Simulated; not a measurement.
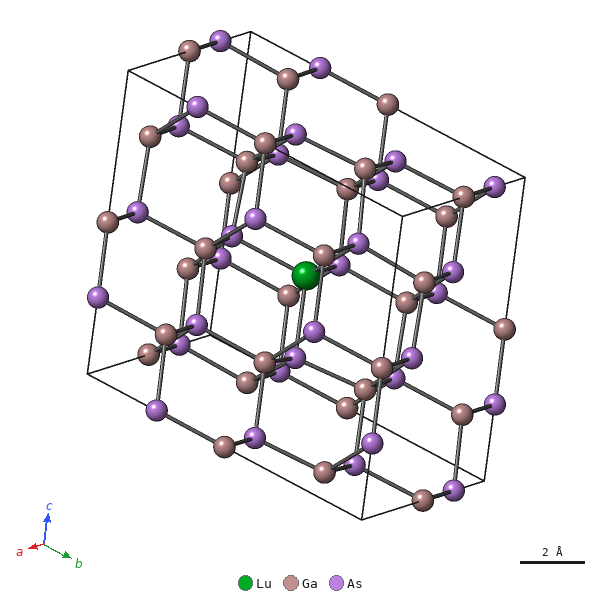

The figure gives a ball-and-stick picture of the atoms, viewed slightly off an axis. The box is the supercell; atoms on or close to its faces, edges and corners are drawn wherever they repeat. The host is GaAs, in a cell of 32 sites, and the cell is neutral.

**Spot the defect.**

Lutetium on a gallium site (a substitutional impurity). It is bonded to four As in a tetrahedral arrangement at about 2.7 Å.

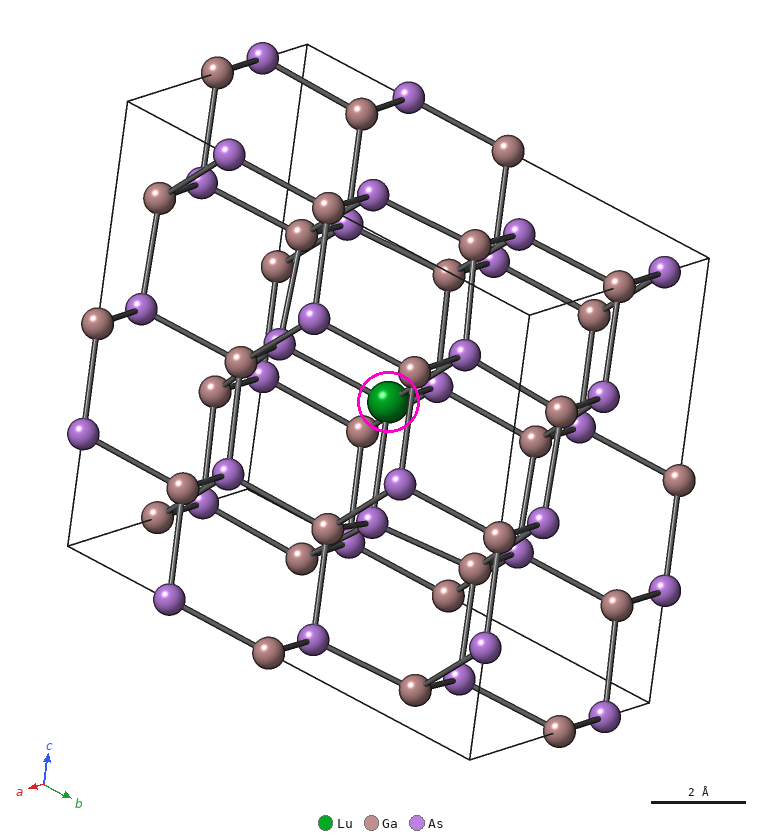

The same cell with a ring at the defect's site.

The atoms were relaxed in the host's cell with the program, DFT PBEsol, scalar-relativistic, plane waves, PAW.

Run time: the PBEsol relaxation behind this (32 atoms in its input) took 58 s on 8 threads of Arm Neoverse V1, with a peak memory of 2.3 GiB. The machine was shared with other jobs. The program was a development build.
